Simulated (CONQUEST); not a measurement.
## Geometry relaxation of Al (part 1 of 2)

The run: geometry relaxation of Al (P-1, 2 atoms in the cell). Method and program: Kohn-Sham DFT of a periodic cell, WC, PseudoDojo NC PBEsol, no spin polarisation (CONQUEST 1.3).

The structure derives from a Materials Project entry. It belongs to a series of runs on one base structure; here: atoms of the box moved at random by about 0.05 A.

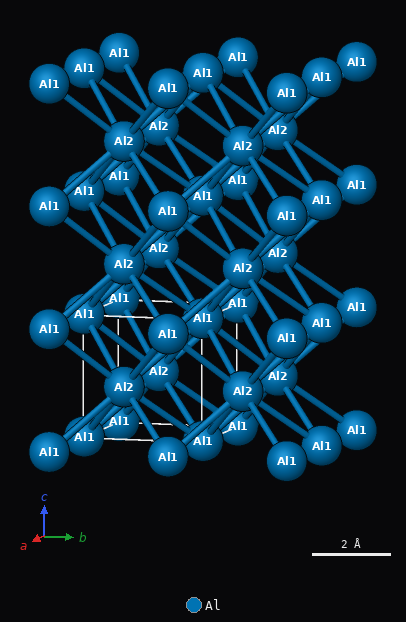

Fig. 1: The structure as given in the input (ball-and-stick view of the cell of the calculation, repeated 2 × 2 × 3, seen slightly off an axis; atoms are numbered from 1 in the order of the input). Near neighbours in the crystal (not all of them lie inside the picture): Al has 8 Al at 2.68 to 2.83 Å.

Input file
```
IO.Title Al
IO.Coordinates coords.dat
IO.FractionalAtomicCoords F
IO.Iprint 2
IO.Iprint_init 1
General.NumberOfSpecies 1
General.PseudopotentialType hamann
General.FunctionalType 104
General.DifferentFunctional T
AtomMove.TypeOfRun cg
AtomMove.FullStress T
Grid.GridCutoff 120
DM.SolutionMethod diagon
Diag.MPMesh T
Diag.GammaCentred T
Diag.MPMeshX 5
Diag.MPMeshY 5
Diag.MPMeshZ 5
Diag.kT 0.00099223
minE.SCTolerance 1e-6
SC.MaxIters 100
IO.AtomChargeOutput T
AtomMove.NumSteps 30
AtomMove.WriteExtXYZ T
AtomMove.OutputFreq 1
AtomMove.WriteXSF F
AtomMove.MaxForceTol 5e-4
AtomMove.CGLineMin backtrack
%block ChemicalSpeciesLabel
1 26.980 Al
%endblock
```

Machine: 1 thread of AMD EPYC (Zen 3), 64 GiB of memory available, shared host.

Run as:
```bash
Conquest
```

Output
```
Simulation cell dimensions:     6.0139 a0 x     6.0139 a0 x     6.0139 a0

      Atomic coordinates (a0)
         Atom         X         Y         Z  Species
            1    6.0084    0.0533    0.0646        1
            2    3.1070    2.9838    3.0092        1

         Monkhorst-Pack mesh:   5 x   5 x   5 gamma-centred
        This calculation includes non-local pseudopotentials,
         with a maximum core radius of      8.23709393

    Job title: Al
    Job to be run: CG atomic relaxation

    Ground state search:
      Support functions represented with PAO basis
      1:1 PAO to SF mapping
      Non-spin-polarised electrons
      Solving for the K matrix using diagonalisation
      Using Fermi-Dirac smearing

    Integration grid size:     32 x   32 x   32

    Integration grid spacing:  0.188 a0 x 0.188 a0 x 0.188 a0

    Number of species:  1
    --------------------------------------------------------
    |   #  mass (au)  Charge (e)  SF Rad (a0)  NSF  Label  |
    --------------------------------------------------------
    |   1     26.980       3.000        8.457    4  Al     |
    --------------------------------------------------------
          SCF tolerance:                 0.00000100
          SCF iterations:               100

    The functional used will be GGA WC

           radial cut-off to be used is taken to be max PAO cut-off radius for this species:    8.237094

           greatest ang. mom. for making density from PAOs:  1
    Minimum blocs/proc is      512. Maximum blocs/proc is      512
    set_atom_dens: In set_atomic_density, electrons :       6.000000000000
 matrix_size & matrix_size_padH =            8           8

    Screened ion int: energy:      -2.347862305947 Ha

    cg_run: starting relaxation with backtracking line minimisation
    cg_run: Tolerance:   0.0005 Ha/a0 Maximum steps:   30
      PulayMixSC: Starting Pulay mixing, A_up =  0.500 A_dn =  0.500
      PulayMixSC: Spin non-polarised calculation.
          Harris-Foulkes Energy            :        -4.555687241614815 Ha
          Free Energy (E-TS)               :        -4.555949155843178 Ha
      PulayMixSC: Pulay iteration     1 residual:              0.17205E-02
          Harris-Foulkes Energy            :        -4.555570967168193 Ha
          Free Energy (E-TS)               :        -4.555832602555037 Ha
      PulayMixSC: Pulay iteration     2 residual:              0.85588E-03
          Harris-Foulkes Energy            :        -4.555533180829004 Ha
          Free Energy (E-TS)               :        -4.555794559584953 Ha
      PulayMixSC: Pulay iteration     3 residual:              0.39906E-05
          Harris-Foulkes Energy            :        -4.555532730681139 Ha
          Free Energy (E-TS)               :        -4.555794107487830 Ha
      PulayMixSC: Pulay iteration     4 residual:              0.45800E-06
      PulayMixSC: Reached SCF tolerance of  0.45800E-06 after      4 iterations
      | Number of electrons      =         6.000000
      | GS Energy as E-(1/2)TS   =        -4.555663419084484 Ha
      | Free Energy as E-TS      =        -4.555794107487830 Ha
      |* Harris-Foulkes energy   =        -4.555532730681139 Ha
      |* DFT total energy        =        -4.555532730659417 Ha

      force: Forces on atoms (Ha/a0)
      force:  Atom   X              Y              Z
      force:     1   0.0066558647  -0.0048813220  -0.0039777956
      force:     2  -0.0066621208   0.0048440192   0.0039806916

      force: Maximum force :        0.00666212(Ha/a0) on atom         2 in x direction
      force: Force Residual:        0.00915546 Ha/a0
      force: Total stress:        -21.91872546     0.18713632     0.15263697 GPa
                             0.18713632   -22.29553762    -0.16729451
                             0.15263697    -0.16729451   -22.50990428
      force: Average pressure:     22.24138912 GPa

      get_E_and_F: Change in energy during last step of electronic optimisation:  0.45015E-06

    GeomOpt - Iter:    0 MaxF:   0.00666212 Ha/a0 E:      -4.55553273 Ha dE:     0.00000000 Ha

    cg_run: gamma =   0.00000000
      back_lm: Initial energy is        -4.555533 Ha
      PulayMixSC: Starting Pulay mixing, A_up =  0.500 A_dn =  0.500
      PulayMixSC: Spin non-polarised calculation.
          Harris-Foulkes Energy            :        -4.555689821899987 Ha
          Free Energy (E-TS)               :        -4.555951348163847 Ha
      PulayMixSC: Pulay iteration     1 residual:              0.18361E-04
          Harris-Foulkes Energy            :        -4.555689318420621 Ha
          Free Energy (E-TS)               :        -4.555950845901138 Ha
      PulayMixSC: Pulay iteration     2 residual:              0.68420E-05
          Harris-Foulkes Energy            :        -4.555689604517842 Ha
          Free Energy (E-TS)               :        -4.555951133711168 Ha
      PulayMixSC: Pulay iteration     3 residual:              0.10509E-05
          Harris-Foulkes Energy            :        -4.555689709828860 Ha
          Free Energy (E-TS)               :        -4.555951239303769 Ha
      PulayMixSC: Pulay iteration     4 residual:              0.26362E-07
      PulayMixSC: Reached SCF tolerance of  0.26362E-07 after      4 iterations
      | Number of electrons      =         5.999999
      | GS Energy as E-(1/2)TS   =        -4.555820474566315 Ha
      | Free Energy as E-TS      =        -4.555951239303769 Ha
      |* Harris-Foulkes energy   =        -4.555689709828860 Ha
      |* DFT total energy        =        -4.555689709828803 Ha
      get_E_and_F: Change in energy during last step of electronic optimisation: -0.10531E-06

      force: Forces on atoms (Ha/a0)
      force:  Atom   X              Y              Z
      force:     1   0.0058022515  -0.0042632966  -0.0034560402
      force:     2  -0.0057980246   0.0042021571   0.0034676144

      force: Maximum force :        0.00580225(Ha/a0) on atom         1 in x direction
      force: Force Residual:        0.00797137 Ha/a0
      force: Total stress:        -21.96705178     0.14653131     0.12220154 GPa
                             0.14653131   -22.21266751    -0.13456769
                             0.12220154    -0.13456769   -22.38192855
      force: Average pressure:     22.18721594 GPa

      back_lm: Exit after    1 iterations with energy        -4.555690 Ha

      Simulation cell dimensions:     6.0139 a0 x     6.0139 a0 x     6.0139 a0

      Atomic coordinates (a0)
         Atom         X         Y         Z  Species
            1    0.0011    0.0484    0.0606        1
            2    3.1003    2.9887    3.0132        1

    GeomOpt - Iter:    1 MaxF:   0.00580225 Ha/a0 E:      -4.55568971 Ha dE:    -0.00015698 Ha

    Force Residual:              0.00797137 Ha/a0
    Maximum force:               0.00580225 Ha/a0
    Force tolerance:             0.00050000 Ha/a0
    Energy change:              -0.00015698 Ha
    cg_run: gamma =   0.75806385
      back_lm: Initial energy is        -4.555690 Ha
      PulayMixSC: Starting Pulay mixing, A_up =  0.500 A_dn =  0.500
      PulayMixSC: Spin non-polarised calculation.
          Harris-Foulkes Energy            :        -4.555899104736095 Ha
          Free Energy (E-TS)               :        -4.556160751724015 Ha
      PulayMixSC: Pulay iteration     1 residual:              0.30146E-04
          Harris-Foulkes Energy            :        -4.555898830408846 Ha
          Free Energy (E-TS)               :        -4.556160478346941 Ha
      PulayMixSC: Pulay iteration     2 residual:              0.11133E-04
          Harris-Foulkes Energy            :        -4.555898926574246 Ha
          Free Energy (E-TS)               :        -4.556160575471088 Ha
      PulayMixSC: Pulay iteration     3 residual:              0.16971E-05
          Harris-Foulkes Energy            :        -4.555898460753355 Ha
          Free Energy (E-TS)               :        -4.556160108834098 Ha
      PulayMixSC: Pulay iteration     4 residual:              0.40751E-07
      PulayMixSC: Reached SCF tolerance of  0.40751E-07 after      4 iterations
      | Number of electrons      =         6.000000
      | GS Energy as E-(1/2)TS   =        -4.556029284793727 Ha
      | Free Energy as E-TS      =        -4.556160108834098 Ha
      |* Harris-Foulkes energy   =        -4.555898460753355 Ha
      |* DFT total energy        =        -4.555898460753316 Ha
      get_E_and_F: Change in energy during last step of electronic optimisation:  0.46582E-06

      force: Forces on atoms (Ha/a0)
      force:  Atom   X              Y              Z
      force:     1   0.0044286721  -0.0032111914  -0.0025989104
      force:     2  -0.0044404234   0.0032108901   0.0026247867

      force: Maximum force :        0.00444042(Ha/a0) on atom         2 in x direction
      force: Force Residual:        0.00606613 Ha/a0
      force: Total stress:        -21.99514230     0.06404849     0.05062735 GPa
                             0.06404849   -22.08573112    -0.08702338
                             0.05062735    -0.08702338   -22.21505655
      force: Average pressure:     22.09864332 GPa

      back_lm: Exit after    1 iterations with energy        -4.555898 Ha

      Simulation cell dimensions:     6.0139 a0 x     6.0139 a0 x     6.0139 a0

      Atomic coordinates (a0)
         Atom         X         Y         Z  Species
            1    0.0120    0.0404    0.0541        1
            2    3.0895    2.9965    3.0197        1

    GeomOpt - Iter:    2 MaxF:   0.00444042 Ha/a0 E:      -4.55589846 Ha dE:    -0.00020875 Ha

    Force Residual:              0.00606613 Ha/a0
    Maximum force:               0.00444042 Ha/a0
    Force tolerance:             0.00050000 Ha/a0
    Energy change:              -0.00020875 Ha
    cg_run: gamma =   0.57910498
      back_lm: Initial energy is        -4.555898 Ha
      PulayMixSC: Starting Pulay mixing, A_up =  0.500 A_dn =  0.500
      PulayMixSC: Spin non-polarised calculation.
          Harris-Foulkes Energy            :        -4.556049843674358 Ha
          Free Energy (E-TS)               :        -4.556311517009052 Ha
      PulayMixSC: Pulay iteration     1 residual:              0.29769E-04
          Harris-Foulkes Energy            :        -4.556049822069703 Ha
          Free Energy (E-TS)               :        -4.556311495619288 Ha
      PulayMixSC: Pulay iteration     2 residual:              0.10919E-04
          Harris-Foulkes Energy            :        -4.556049595736445 Ha
          Free Energy (E-TS)               :        -4.556311268974318 Ha
      PulayMixSC: Pulay iteration     3 residual:              0.16518E-05
          Harris-Foulkes Energy            :        -4.556049814161572 Ha
          Free Energy (E-TS)               :        -4.556311487892510 Ha
      PulayMixSC: Pulay iteration     4 residual:              0.27721E-07
      PulayMixSC: Reached SCF tolerance of  0.27721E-07 after      4 iterations
      | Number of electrons      =         5.999998
      | GS Energy as E-(1/2)TS   =        -4.556180651027041 Ha
      | Free Energy as E-TS      =        -4.556311487892510 Ha
      |* Harris-Foulkes energy   =        -4.556049814161572 Ha
      |* DFT total energy        =        -4.556049814161518 Ha
      get_E_and_F: Change in energy during last step of electronic optimisation: -0.21843E-06

      force: Forces on atoms (Ha/a0)
      force:  Atom   X              Y              Z
      force:     1   0.0030796008  -0.0022109793  -0.0018150503
      force:     2  -0.0030928719   0.0022191372   0.0018190198

      force: Maximum force :        0.00309287(Ha/a0) on atom         2 in x direction
      force: Force Residual:        0.00421106 Ha/a0
      force: Total stress:        -21.97845636    -0.01906673    -0.02272846 GPa
                            -0.01906673   -21.98214338    -0.07336656
                            -0.02272846    -0.07336656   -22.06688212
      force: Average pressure:     22.00916062 GPa

      back_lm: Exit after    1 iterations with energy        -4.556050 Ha

      Simulation cell dimensions:     6.0139 a0 x     6.0139 a0 x     6.0139 a0

      Atomic coordinates (a0)
         Atom         X         Y         Z  Species
            1    0.0227    0.0326    0.0478        1
            2    3.0788    3.0043    3.0260        1

    GeomOpt - Iter:    3 MaxF:   0.00309287 Ha/a0 E:      -4.55604981 Ha dE:    -0.00015135 Ha

    Force Residual:              0.00421106 Ha/a0
    Maximum force:               0.00309287 Ha/a0
    Force tolerance:             0.00050000 Ha/a0
    Energy change:              -0.00015135 Ha
    cg_run: gamma =   0.48190234
      back_lm: Initial energy is        -4.556050 Ha
      PulayMixSC: Starting Pulay mixing, A_up =  0.500 A_dn =  0.500
      PulayMixSC: Spin non-polarised calculation.
          Harris-Foulkes Energy            :        -4.556128870503027 Ha
          Free Energy (E-TS)               :        -4.556390536570280 Ha
      PulayMixSC: Pulay iteration     1 residual:              0.22889E-04
          Harris-Foulkes Energy            :        -4.556128449875835 Ha
          Free Energy (E-TS)               :        -4.556390115014720 Ha
      PulayMixSC: Pulay iteration     2 residual:              0.83603E-05
          Harris-Foulkes Energy            :        -4.556128688855033 Ha
          Free Energy (E-TS)               :        -4.556390354407641 Ha
      PulayMixSC: Pulay iteration     3 residual:              0.12583E-05
          Harris-Foulkes Energy            :        -4.556128461709816 Ha
          Free Energy (E-TS)               :        -4.556390126849900 Ha
      PulayMixSC: Pulay iteration     4 residual:              0.16770E-07
      PulayMixSC: Reached SCF tolerance of  0.16770E-07 after      4 iterations
      | Number of electrons      =         5.999998
      | GS Energy as E-(1/2)TS   =        -4.556259294279858 Ha
      | Free Energy as E-TS      =        -4.556390126849900 Ha
      |* Harris-Foulkes energy   =        -4.556128461709816 Ha
      |* DFT total energy        =        -4.556128461709810 Ha
      get_E_and_F: Change in energy during last step of electronic optimisation:  0.22715E-06

      force: Forces on atoms (Ha/a0)
      force:  Atom   X              Y              Z
      force:     1   0.0020480751  -0.0014722765  -0.0011896326
      force:     2  -0.0020445250   0.0014631115   0.0012029013

      force: Maximum force :        0.00204808(Ha/a0) on atom         1 in x direction
      force: Force Residual:        0.00278794 Ha/a0
      force: Total stress:        -21.97109037    -0.04878439    -0.07437737 GPa
                            -0.04878439   -21.93619141    -0.05469029
                            -0.07437737    -0.05469029   -21.97647463
      force: Average pressure:     21.96125213 GPa

      back_lm: Exit after    1 iterations with energy        -4.556128 Ha

      Simulation cell dimensions:     6.0139 a0 x     6.0139 a0 x     6.0139 a0

      Atomic coordinates (a0)
         Atom         X         Y         Z  Species
            1    0.0309    0.0266    0.0429        1
            2    3.0705    3.0103    3.0309        1

    GeomOpt - Iter:    4 MaxF:   0.00204808 Ha/a0 E:      -4.55612846 Ha dE:    -0.00007865 Ha
```
